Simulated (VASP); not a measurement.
Run report: Si3N4, efg calculation (part 2 of 3)

Si3N4 (P31c, 28 atoms in the cell); Kohn-Sham DFT of a periodic cell, PBE, VASP PAW PBE potentials, recommended, no spin polarisation (VASP 6.6.1); cutoff 520 eV, 4×4×5 k-mesh, fermi-dirac of 0.02 eV. The structure derives from an entry of the Crystallography Open Database.

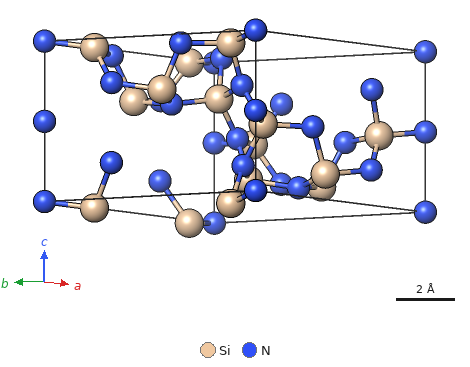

Figure 1. The structure as given in the input (ball-and-stick view of the cell of the calculation, seen at an oblique angle).

Parts of OUTCAR, continued:
```
   k-points           NKPTS =     14   k-points in BZ     NKDIM =     14   number of bands    NBANDS=     84
   number of dos      NEDOS =    301   number of ions     NIONS =     28
   total plane-waves  NPLWV = 151200
   dimension x,y,z NGX =    60 NGY =   60 NGZ =   42
   dimension x,y,z NGXF=   120 NGYF=  120 NGZF=   84
   ions per type =              12  16
   NGX,Y,Z   is equivalent  to a cutoff of  12.84, 12.84, 12.40 a.u.
   NGXF,Y,Z  is equivalent  to a cutoff of  25.69, 25.69, 24.81 a.u.
 SYSTEM =  unknown system
   PREC   = accura    normal or accurate (medium, high low for compatibility)
   ISTART =      0    job   : 0-new  1-cont  2-samecut
   ICHARG =      2    charge: 1-file 2-atom 10-const
   ISPIN  =      1    spin polarized calculation?
   LNONCOLLINEAR =      F non collinear calculations
   LSORBIT =      F    spin-orbit coupling
   LASPH  =      T    aspherical Exc in radial PAW
   ENCUT  =  520.0 eV  38.22 Ry    6.18 a.u.  14.44 14.44 10.47*2*pi/ulx,y,z
   NELM   =     80;   NELMIN=  2; NELMDL= -5     # of ELM steps
   EDIFF  = 0.1E-07   stopping-criterion for ELM
   LREAL  =      T    real-space projection
   EDIFFG = 0.1E-06   stopping-criterion for IOM
   NSW    =      0    number of steps for IOM
   IBRION =     -1    ionic relax: 0-MD 1-quasi-New 2-CG
   NFREE  =      0    steps in history (QN), initial steepest desc. (CG)
   ISIF   =      2    stress and relaxation
   ISYM   =      2    0-nonsym 1-usesym 2-fastsym
   POTIM  = 0.5000    time-step for ionic-motion
   TEBEG  =    0.0;   TEEND  =   0.0 temperature during run
   PSTRESS=    0.0 pullay stress
   NELECT =     128.0000    total number of electrons
   NUPDOWN=      -1.0000    fix difference up-down
   EMIN   =  10.00;   EMAX   =-10.00  energy-range for DOS
   EFERMI =   0.00;   METHOD = LEGACY
   ISMEAR =    -1;   SIGMA  =   0.02  broadening in eV -4-tet -1-fermi 0-gaus
   EFERMI_NEDOS =   21; number of points for ismear=-14 and -15
   IALGO  =     38    algorithm
   IMIX   =      4    mixing-type and parameters
     AMIX     =   0.40;   BMIX     =  1.00
     AMIX_MAG =   1.60;   BMIX_MAG =  1.00
  volume/ion in A,a.u.               =      10.50        70.87
  Fermi-wavevector in a.u.,A,eV,Ry     =   1.240722  2.344625 20.944699  1.539392
  Thomas-Fermi vector in A             =   2.375151
   LORBIT       =      0    0 simple, 1 ext, 2 COOP (PROOUT), +10 PAW based schemes
   GGA     = PE    functional components
   LHFCALC =     F    Hartree Fock is set to
   AEXX    =    0.0000 exact exchange contribution
   IVDW    =     0    specifies the selected vdW correction
   LEPSILON=     F    determine dielectric tensor
   LRPA    =     F    only Hartree local field effects (RPA)
 non-spin polarized calculation
  energy-cutoff  :      520.00
  volume of cell :      294.04
 maximum number of plane-waves:      7947
 NGX is ok and might be reduce to    60
   NGX = 29   NGY = 29   NGZ = 21

 number of electron     127.9999994 magnetization

 Free energy of the ion-electron system (eV)
  ---------------------------------------------------
  ext. energy  EPLUGINS =         0.00000000
  ---------------------------------------------------
  free energy    TOTEN  =      -228.05659353 eV

  energy without entropy =     -228.05659353  energy(sigma->0) =     -228.05659353

 E-fermi :   6.8418     XC(G=0): -10.7570     alpha+bet :-14.5159

 val. band max:        6.3998017855   @ k =   0.5000   0.0000   0.0000
 cond. band min:      10.9714428242   @ k =   0.0000   0.0000   0.0000
 fundamental gap:      4.5716410387
 Fermi energy:         6.8417600135

 k-point     1 :       0.0000    0.0000    0.0000
  band No.  band energies     occupation
      1     -11.6221      2.00000
      2     -10.0750      2.00000
      3     -10.0750      2.00000
      4      -9.6794      2.00000
      5      -9.6794      2.00000
      6      -9.4742      2.00000
      7      -9.3585      2.00000
      8      -9.1299      2.00000
      9      -8.2950      2.00000
     10      -8.2950      2.00000
     11      -8.2277      2.00000
     12      -8.2277      2.00000
     13      -8.0169      2.00000
     14      -7.9671      2.00000
     15      -7.5743      2.00000
     16      -7.5734      2.00000
     17      -2.9712      2.00000
     18      -2.9712      2.00000
     19      -2.5034      2.00000
     20      -2.5034      2.00000
     21      -1.2012      2.00000
     22      -1.1290      2.00000
     23      -1.1290      2.00000
     24      -1.0993      2.00000
     25      -1.0009      2.00000
     26      -0.4608      2.00000
     27      -0.4608      2.00000
     28       0.0856      2.00000
     29       0.5407      2.00000
     30       0.5407      2.00000
     31       0.6315      2.00000
     32       0.9144      2.00000
     33       1.1253      2.00000
     34       1.1253      2.00000
     35       1.4420      2.00000
     36       1.4420      2.00000
     37       2.0885      2.00000
     38       2.0885      2.00000
     39       2.2094      2.00000
     40       2.2094      2.00000
     41       2.5391      2.00000
     42       2.5839      2.00000
     43       2.5839      2.00000
     44       2.6827      2.00000
     45       2.7517      2.00000
     46       2.7517      2.00000
     47       3.5406      2.00000
     48       3.6704      2.00000
     49       3.6704      2.00000
     50       3.8977      2.00000
     51       4.3428      2.00000
     52       4.4008      2.00000
     53       4.4008      2.00000
     54       4.9356      2.00000
     55       5.1545      2.00000
     56       5.1598      2.00000
     57       5.1598      2.00000
     58       5.2993      2.00000
     59       5.2993      2.00000
     60       5.7029      2.00000
     61       5.7104      2.00000
     62       5.7104      2.00000
     63       6.1877      2.00000
     64       6.3758      2.00000
     65      10.9714      0.00000
     66      10.9714      0.00000
     67      11.3520      0.00000
     68      11.7901      0.00000
     69      11.7901      0.00000
     70      12.1352      0.00000
     71      12.2042      0.00000
     72      12.2042      0.00000
     73      12.4114      0.00000
     74      12.4114      0.00000
     75      12.8634      0.00000
     76      13.0642      0.00000

 k-point     2 :       0.2500    0.0000    0.0000
  band No.  band energies     occupation
      1     -11.4927      2.00000
      2     -10.5167      2.00000
      3     -10.2494      2.00000
      4      -9.8752      2.00000
      5      -9.3875      2.00000
      6      -9.1985      2.00000
      7      -9.0647      2.00000
      8      -8.9693      2.00000
      9      -8.3989      2.00000
     10      -8.3396      2.00000
     11      -8.2843      2.00000
     12      -8.2477      2.00000
     13      -8.0639      2.00000
     14      -7.9688      2.00000
     15      -7.6219      2.00000
     16      -7.5613      2.00000
     17      -2.8684      2.00000
     18      -2.8319      2.00000
     19      -2.4988      2.00000
     20      -2.4237      2.00000
     21      -1.9094      2.00000
     22      -1.5803      2.00000
     23      -1.4432      2.00000
     24      -1.2474      2.00000
     25      -0.7211      2.00000
     26      -0.0171      2.00000
     27       0.0430      2.00000
     28       0.2123      2.00000
     29       0.3827      2.00000
     30       0.4563      2.00000
     31       0.6124      2.00000
     32       0.9886      2.00000
     33       1.1782      2.00000
     34       1.4093      2.00000
     35       1.4474      2.00000
     36       1.6457      2.00000
     37       1.8661      2.00000
     38       1.8898      2.00000
     39       2.2690      2.00000
     40       2.3237      2.00000
     41       2.4181      2.00000
     42       2.5696      2.00000
     43       2.6573      2.00000
     44       2.7773      2.00000
     45       2.8480      2.00000
     46       3.2469      2.00000
     47       3.2661      2.00000
     48       3.4847      2.00000
     49       3.6771      2.00000
     50       3.9556      2.00000
     51       4.2971      2.00000
     52       4.3153      2.00000
     53       4.5731      2.00000
     54       4.7890      2.00000
     55       4.8542      2.00000
     56       5.0382      2.00000
     57       5.1521      2.00000
     58       5.2714      2.00000
     59       5.4223      2.00000
     60       5.5524      2.00000
     61       5.6853      2.00000
     62       5.7473      2.00000
     63       6.1331      2.00000
     64       6.3826      2.00000
     65      11.1253      0.00000
     66      11.3838      0.00000
     67      11.6449      0.00000
     68      11.7643      0.00000
     69      11.8822      0.00000
     70      12.1288      0.00000
     71      12.1879      0.00000
     72      12.2061      0.00000
     73      12.4163      0.00000
     74      12.6342      0.00000
     75      12.7544      0.00000
     76      13.0993      0.00000

 k-point     3 :       0.5000    0.0000    0.0000
  band No.  band energies     occupation
      1     -11.1870      2.00000
      2     -11.0184      2.00000
      3     -10.3458      2.00000
      4      -9.9508      2.00000
      5      -9.1174      2.00000
      6      -8.9863      2.00000
      7      -8.9678      2.00000
      8      -8.7445      2.00000
      9      -8.6168      2.00000
     10      -8.3949      2.00000
     11      -8.3054      2.00000
     12      -8.2606      2.00000
     13      -8.1434      2.00000
     14      -7.9461      2.00000
     15      -7.6707      2.00000
     16      -7.5470      2.00000
     17      -2.8952      2.00000
     18      -2.6833      2.00000
     19      -2.4308      2.00000
     20      -2.3581      2.00000
     21      -1.8888      2.00000
     22      -1.8132      2.00000
     23      -1.7160      2.00000
     24      -1.6847      2.00000
     25      -0.7061      2.00000
     26      -0.1057      2.00000
     27       0.0319      2.00000
     28       0.2655      2.00000
     29       0.4717      2.00000
     30       0.8146      2.00000
     31       0.8165      2.00000
     32       1.2133      2.00000
     33       1.2417      2.00000
     34       1.3868      2.00000
     35       1.5864      2.00000
     36       1.7845      2.00000
     37       1.7958      2.00000
     38       2.0091      2.00000
     39       2.1309      2.00000
     40       2.3276      2.00000
     41       2.3548      2.00000
     42       2.4507      2.00000
     43       2.6846      2.00000
     44       2.9452      2.00000
     45       2.9678      2.00000
     46       3.0427      2.00000
     47       3.0907      2.00000
     48       3.7038      2.00000
     49       3.8356      2.00000
     50       4.0221      2.00000
     51       4.0482      2.00000
     52       4.3489      2.00000
     53       4.5343      2.00000
     54       4.5382      2.00000
     55       4.8411      2.00000
     56       4.9304      2.00000
     57       5.1176      2.00000
     58       5.3310      2.00000
     59       5.4141      2.00000
     60       5.4516      2.00000
     61       5.6067      2.00000
     62       5.7956      2.00000
     63       6.0336      2.00000
     64       6.3998      2.00000
     65      11.2878      0.00000
     66      11.5858      0.00000
     67      11.7204      0.00000
     68      12.0550      0.00000
     69      12.1330      0.00000
     70      12.2249      0.00000
     71      12.2389      0.00000
     72      12.3501      0.00000
     73      12.5577      0.00000
     74      12.5649      0.00000
     75      12.7298      0.00000
     76      12.9851      0.00000

 k-point     4 :       0.2500    0.2500    0.0000
  band No.  band energies     occupation
      1     -11.2466      2.00000
      2     -10.7673      2.00000
      3     -10.6989      2.00000
      4      -9.5745      2.00000
      5      -9.3261      2.00000
      6      -9.1146      2.00000
      7      -8.9504      2.00000
      8      -8.7353      2.00000
      9      -8.4801      2.00000
     10      -8.4033      2.00000
     11      -8.3075      2.00000
     12      -8.2975      2.00000
     13      -8.1768      2.00000
     14      -7.9188      2.00000
     15      -7.6341      2.00000
     16      -7.5675      2.00000
     17      -2.7922      2.00000
     18      -2.7558      2.00000
     19      -2.5762      2.00000
     20      -2.3363      2.00000
     21      -1.9599      2.00000
     22      -1.8328      2.00000
     23      -1.6986      2.00000
     24      -1.4010      2.00000
     25      -0.8228      2.00000
     26      -0.0908      2.00000
     27       0.1036      2.00000
     28       0.3073      2.00000
     29       0.4410      2.00000
     30       0.6956      2.00000
     31       0.8435      2.00000
     32       0.9610      2.00000
     33       1.2885      2.00000
     34       1.5400      2.00000
     35       1.5902      2.00000
     36       1.6403      2.00000
     37       1.9574      2.00000
     38       1.9604      2.00000
     39       2.1492      2.00000
     40       2.2660      2.00000
     41       2.4078      2.00000
     42       2.4929      2.00000
     43       2.7562      2.00000
     44       2.9020      2.00000
     45       2.9945      2.00000
     46       3.0534      2.00000
     47       3.2809      2.00000
     48       3.4344      2.00000
     49       3.7584      2.00000
     50       4.0259      2.00000
     51       4.2892      2.00000
     52       4.3199      2.00000
     53       4.4582      2.00000
     54       4.5419      2.00000
     55       4.7859      2.00000
     56       4.8774      2.00000
     57       5.1069      2.00000
     58       5.3489      2.00000
     59       5.4373      2.00000
     60       5.5700      2.00000
     61       5.5742      2.00000
     62       5.7816      2.00000
     63       5.9990      2.00000
     64       6.3944      2.00000
     65      11.4177      0.00000
     66      11.7248      0.00000
     67      11.8497      0.00000
     68      11.9188      0.00000
     69      12.0597      0.00000
     70      12.1049      0.00000
     71      12.1783      0.00000
     72      12.3778      0.00000
     73      12.4740      0.00000
     74      12.6501      0.00000
     75      12.6648      0.00000
     76      12.9668      0.00000

 k-point     5 :       0.0000    0.0000    0.2000
  band No.  band energies     occupation
      1     -11.5000      2.00000
      2      -9.9721      2.00000
      3      -9.9721      2.00000
      4      -9.9164      2.00000
      5      -9.6019      2.00000
      6      -9.6019      2.00000
      7      -9.3940      2.00000
      8      -8.8383      2.00000
      9      -8.5182      2.00000
     10      -8.5182      2.00000
     11      -8.3590      2.00000
     12      -8.3590      2.00000
     13      -8.0339      2.00000
     14      -7.9342      2.00000
     15      -7.5860      2.00000
     16      -7.5484      2.00000
     17      -2.6251      2.00000
     18      -2.6251      2.00000
     19      -2.2113      2.00000
     20      -2.2113      2.00000
     21      -1.3524      2.00000
     22      -1.0970      2.00000
     23      -1.0970      2.00000
     24      -1.0477      2.00000
     25      -0.5022      2.00000
     26      -0.5022      2.00000
     27      -0.4264      2.00000
     28       0.0306      2.00000
     29       0.4330      2.00000
     30       0.4330      2.00000
     31       0.6500      2.00000
     32       0.9527      2.00000
     33       0.9888      2.00000
     34       0.9888      2.00000
     35       1.3726      2.00000
     36       1.3726      2.00000
     37       1.7025      2.00000
     38       1.7025      2.00000
     39       2.2876      2.00000
     40       2.2876      2.00000
     41       2.2970      2.00000
     42       2.5735      2.00000
     43       2.5735      2.00000
     44       2.6870      2.00000
     45       2.8728      2.00000
     46       2.8728      2.00000
     47       3.4268      2.00000
     48       3.5485      2.00000
     49       3.5485      2.00000
     50       3.9858      2.00000
     51       4.1297      2.00000
     52       4.3806      2.00000
     53       4.3806      2.00000
     54       4.8009      2.00000
     55       5.0595      2.00000
     56       5.0694      2.00000
     57       5.0694      2.00000
     58       5.3018      2.00000
     59       5.3018      2.00000
     60       5.6049      2.00000
     61       5.6049      2.00000
     62       5.8122      2.00000
     63       5.9320      2.00000
     64       6.2198      2.00000
     65      11.2074      0.00000
     66      11.2074      0.00000
     67      11.7606      0.00000
     68      12.1377      0.00000
     69      12.1377      0.00000
     70      12.4434      0.00000
     71      12.4434      0.00000
     72      12.5220      0.00000
     73      12.6894      0.00000
     74      12.6894      0.00000
     75      13.1937      0.00000
     76      13.2317      0.00000

 [... the levels of 8 k-points are left out ...]
```

Cost: the VASP run behind this (28 atoms in its input) needed 6.7 min on one MPI rank of Intel Xeon 6975P-C (Granite Rapids). Command: `mpirun -np 1 vasp_std > vasp.out`. The host was shared with other jobs.
